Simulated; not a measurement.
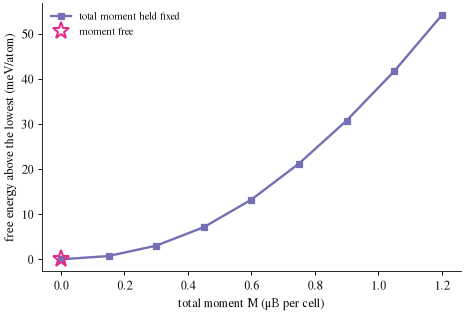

Fixed-spin-moment scan.
The run: VPt2 (Immm, 3 atoms in the cell), by the program, DFT, PBE, PAW, plane waves, scalar-relativistic; cutoff 420 eV, 8×10×12 k-mesh, Gaussian smearing of 0.1 eV, collinear spins.

Which total moment is preferred in this cell?

Answer. Among the held moments the energy is lowest at M = 0 μB. The best free run ends at M = 0.0 μB, at or below every held value. Antiparallel orders weren't tried, and these are the states found from these starts; lower ones may exist.

Run times: 11 timed runs behind this (inputs of 3 atoms) took 24 to 65 s of wall time each (median 37 s), on 2 threads (processor not recorded). The program was a development build.
